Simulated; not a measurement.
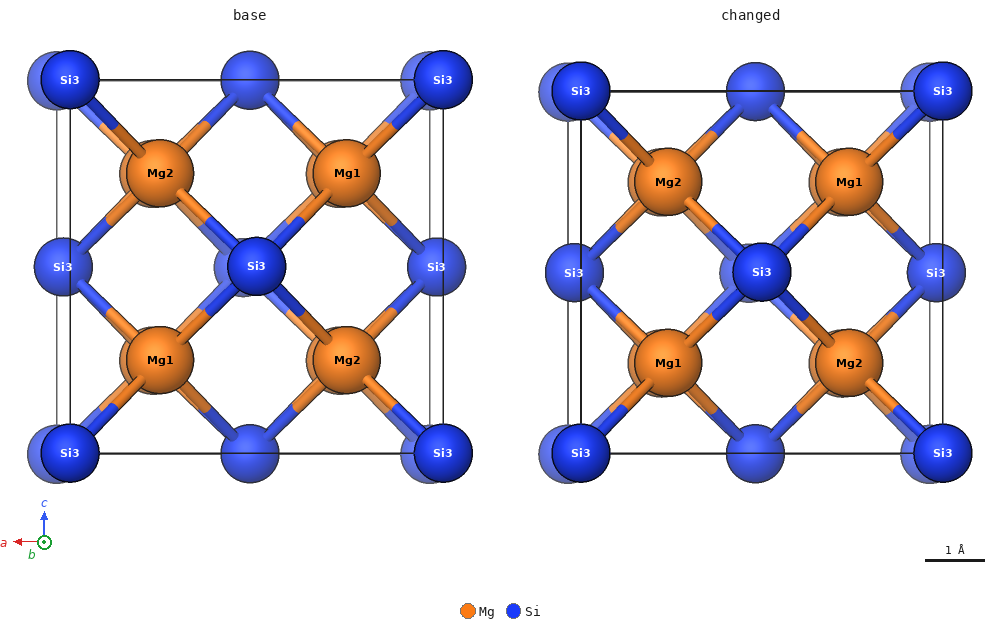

Left: a symmetric starting cell of Mg2Si. Right: the same structure after one change, at the same scale. Style: ball-and-stick. Shown: the conventional cell (4 times the calculation's cell), from a free direction. Lengths and directions refer to the drawn axes.

Method: DFT PBE, scalar-relativistic, plane waves, PAW. (plane-wave cutoff 420 eV; k-point mesh 10 × 10 × 10; occupations gaussian; smearing width 0.05 eV; no spin polarisation)

Question: What was changed?

Answer: All lengths are scaled by −3.0 % (volume −8.8 %), the atoms keeping their fractional coordinates. No relaxation follows. The starting cell wasn't computed here and needn't be at equilibrium, so the pressure needn't be due to the change alone.

Question: What does the change do?

Answer: The pressure is 5.1 GPa (not all of it need come from the change, since the unchanged cell can be under pressure at this level too). All forces vanish by symmetry. Near-neighbour distances before and after: Mg–Si 2.767 → 2.683 Å. The space group stays Fm-3m (No. 225).

The PBE single point behind this (3 atoms in its input) took 5.2 s on one thread (processor not recorded). Command: `dft run input.yaml --threads 1 --pin off --max-ram 1331MiB --backend cpu --events-out ev --progress --plain --runs-dir out`. The program was a development build.
